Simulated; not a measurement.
## Cu: 8 runs along one coordinate

System: Cu (I4mm, 8 atoms in the cell).
Method: DFT PBE, scalar-relativistic, plane waves, PAW, no spin polarisation.

The 8 runs differ only in the geometry, by a shift of atoms along one path in a fixed cell. The shift s is measured from run 5: Cu1 moves along the Cartesian direction (−1.00, 0.00, 0.00). The structure derives from an entry of the Crystallography Open Database.

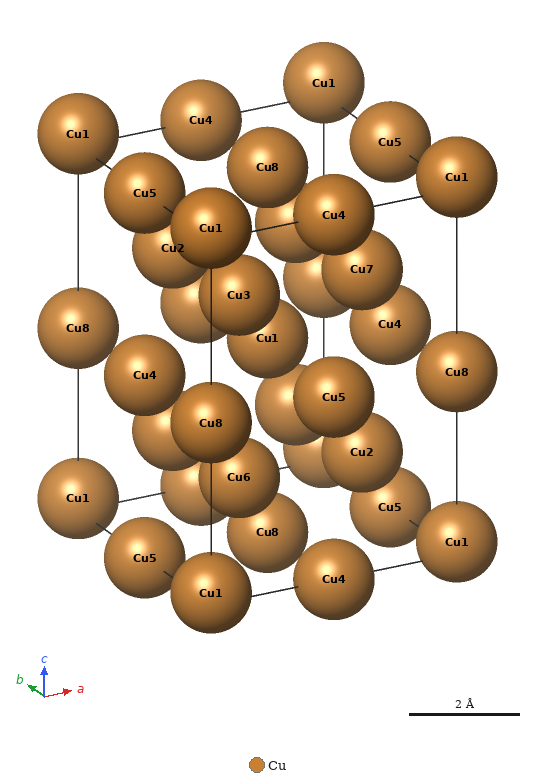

Figure 1. The structure of run 5 (spheres-only view of the cell 2 times as large as that of the calculation, set on its symmetry axes, seen at an oblique angle; atoms are numbered from 1 in the order of the input). An atom can appear more than once, as a periodic image.

### Input of run 5
```yaml
crystal:
  lattice:
    - [-3.615, 3.615, 0.0]
    - [-3.615, 0.0, 3.615]
    - [0.0, 3.615, 3.615]
  atoms:
    - { symbol: Cu, position: [-0.0331950207, -0.0331950207, 0.0331950207] }
    - { symbol: Cu, position: [0.5, 0.0, 0.0] }
    - { symbol: Cu, position: [0.0, 0.5, 0.0] }
    - { symbol: Cu, position: [0.0, 0.0, 0.5] }
    - { symbol: Cu, position: [0.5, 0.5, 0.0] }
    - { symbol: Cu, position: [0.5, 0.0, 0.5] }
    - { symbol: Cu, position: [0.0, 0.5, 0.5] }
    - { symbol: Cu, position: [0.5, 0.5, 0.5] }
basis:
  ecutwfc: 420
kpoints:
  mp_grid: { grid: [12, 12, 12] }
hamiltonian:
  xc: pbe
scf:
  occupations: { method: gaussian, width: 0.15 }
output:
  forces: true
  stress: true
  eigenvalues: true
```

Command:
```bash
dft run input.yaml --threads 2 --pin off --max-ram 5120MiB --backend cpu --events-out ev --progress --plain --runs-dir out
```

Run 7 differs from it as follows:
```diff
-    - { symbol: Cu, position: [-0.0331950207, -0.0331950207, 0.0331950207] }
+    - { symbol: Cu, position: [0.0165975104, 0.0165975104, -0.0165975104] }
```

### Results, with one run withheld

```csv
run,shift s of Cu1 (Å),"free energy per atom, from the lowest run given (meV)",pressure (GPa),force along the path (eV/Å)
1,−0.3000,125.95,8.14,4.508
2,−0.2400,94.49,6.77,3.887
3,−0.1800,67.56,5.58,3.300
4,−0.0600,26.24,3.70,2.231
5,0.0000,11.34,3.01,1.745
6,0.0600,0.00,2.47,1.284
7,0.3600,?,?,?
8,0.6000,44.89,4.56,−2.749
```

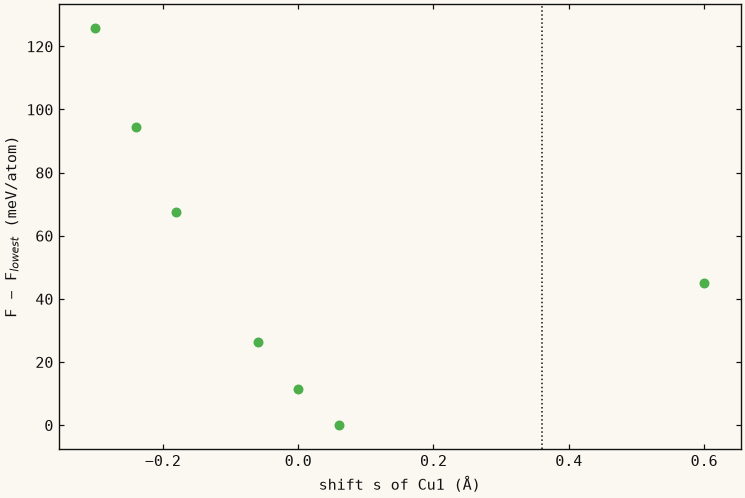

Figure 2. Free energy per atom of the runs given; the dotted line marks run 7.

Estimate the energy of run 7 from the others.

A cubic polynomial in the coordinate, fitted to the 7 runs given, misses them by at most 0.13 meV per atom. With x = s + 0.0171, it reads F = 15.095 − 234.04 x + 525.54 x² − 110.27 x³ (meV per atom). At run 7 it gives −4.34 meV per atom, and the run itself gives −7.97. The slope of the fit gives a force −dF/ds of −0.922 eV/Å along the path (summed over the atoms that move), and the printed forces give −0.844 eV/Å. The fit has its minimum at s = 0.2238 Å. The fit misses that run by 3.63 meV per atom.

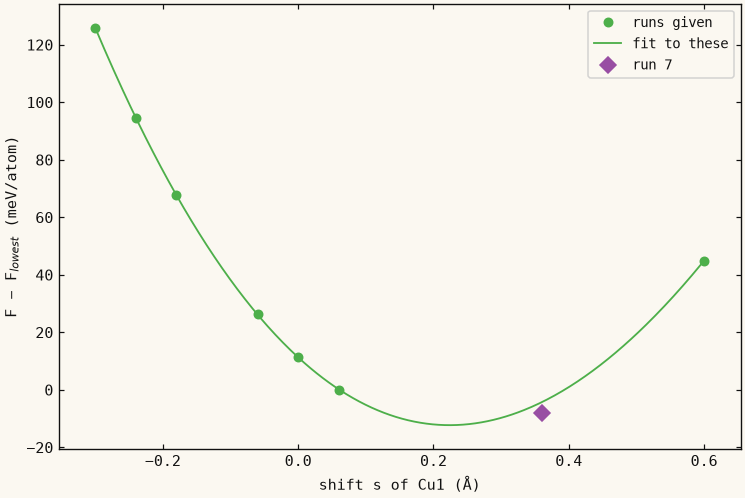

Figure 3. The fit and the withheld run.

### Output, shortened to warnings, some set-up lines, iterations and results (run 7)
```
Basis set: ecut = 420 eV, 1837 PW (Γ), exchange–correlation on 72×72×72 points (8 copies of the dense FFT grid, shifted against one another)
Symmetry: 8 space group operations
k-points: 163 of 1728 (time reversal used)
Initial density: superposition of atomic densities (neutral atoms: chi_scale 0, normalization atom), corrected by the library's trained network
[...]
SCF iter   1: F=—  HF=-53001.356218 eV  |F-HF|=—  |Δ(HF+E_count)|=         —  Δρ=9.89e-4  dr2=4.07e-4  ethr=1.77e-3  ⟨swp⟩=4.9  Hψ=47748  notcnv=0  defer=496
SCF iter   2: F=—  HF=-53001.356939 eV  |F-HF|=—  |Δ(HF+E_count)|=   7.21e-4  Δρ=4.96e-4  dr2=1.03e-4  ethr=2.67e-7  ⟨swp⟩=2.9  Hψ=34784  notcnv=0  defer=494
SCF iter   3: F=—  HF=-53001.357067 eV  |F-HF|=—  |Δ(HF+E_count)|=   1.28e-4  Δρ=1.50e-4  dr2=1.62e-5  ethr=6.78e-8  ⟨swp⟩=2.2  Hψ=19810  notcnv=0  defer=494
SCF iter   4: F=—  HF=-53001.357065 eV  |F-HF|=—  |Δ(HF+E_count)|=   1.86e-6  Δρ=5.16e-5  dr2=1.42e-6  ethr=1.07e-8  ⟨swp⟩=2.1  Hψ=20921  notcnv=0  defer=494
SCF iter   5: F=—  HF=-53001.357065 eV  |F-HF|=—  |Δ(HF+E_count)|=   6.25e-8  Δρ=1.62e-5  dr2=1.95e-7  ethr=9.35e-10  ⟨swp⟩=2.1  Hψ=20797  notcnv=0  defer=494
SCF iter   6: F=-53001.357065 eV  HF=-53001.357065 eV  |F-HF|=4.92e-8  |Δ(HF+E_count)|=   5.81e-9  Δρ=7.34e-6  dr2=3.76e-8  ethr=6.58e-11  ⟨swp⟩=8.9  Hψ=69852  notcnv=0
SCF 1 converged in 6 iterations: F = -53001.357065 eV  dr2 = 3.76e-8
SCF converged after 6 iterations
Free energy (F): -53001.357065 eV
Harris-Foulkes:  -53001.357065 eV  (|F-HF|=4.92e-8)
Internal energy: -53001.334665 eV  (E = F + TS)
E sigma→0 (E₀):  -53001.345865 eV
Entropy (-TS):   -0.022400 eV (-2.800 meV/atom)
Fermi energy:    16.787205 eV
--- Per-component energies (eV) ---
  E_band       = -2874.821955
  E_kinetic    = 2399.830215
  E_local      = -32425.884536  (includes V_loc(G=0)·N_el)
  E_nonlocal   = 3118.094059
  E_hartree    = 14285.879046
  E_xc         = -716.810486
  E_vxc        = -925.058577  (∫ρ·V_xc dr)
  E_paw        = -13302.418116  (= ΣΔE_a)
  E_vpaw       = -3613.563629  (= ΣTr[D̂ρ^β])
  E_aug_tail   = 0.002395  (compensation charges beyond the density's cutoff)
  E_ewald      = -26360.027243
  E_smearing   = -0.022400  (= −TS)
  E_closure    = 0.000000  (closes the sum)
  Σ components = -53001.357065   (vs F -53001.357065, Δ=0.00e0)
--- Forces (eV/Å), atoms counted from 1 ---
  atom   1  Cu     0.84409182     0.00000000     0.00000000
  atom   2  Cu    -0.21272548     0.23432566     0.00000000
  atom   3  Cu    -0.21272548    -0.00000000     0.23432566
  atom   4  Cu     0.00227589     0.00000000     0.00000000
  atom   5  Cu     0.00227589     0.00000000    -0.00000000
  atom   6  Cu    -0.21272548    -0.00000000    -0.23432566
  atom   7  Cu    -0.21272548    -0.23432566     0.00000000
  atom   8  Cu     0.00225620    -0.00000000     0.00000000
  max |Σ_I F_I| component: 2.11e-6 eV/Å
--- Stress (GPa, compression-positive) ---
        2.087474       0.000000       0.000000
       -0.000000       2.096517       0.000000
        0.000000       0.000000       2.096517
  P = ⅓ Tr σ = 2.0935 GPa (20.935 kbar)
```

Run times: 8 timed runs behind this (PBE single point; inputs of 8 atoms) needed 44 to 61 s of wall time each (median 48 s), on 2 threads of Intel Xeon Platinum 8375C (Ice Lake). The hosts were shared with other jobs. The program was a development build.
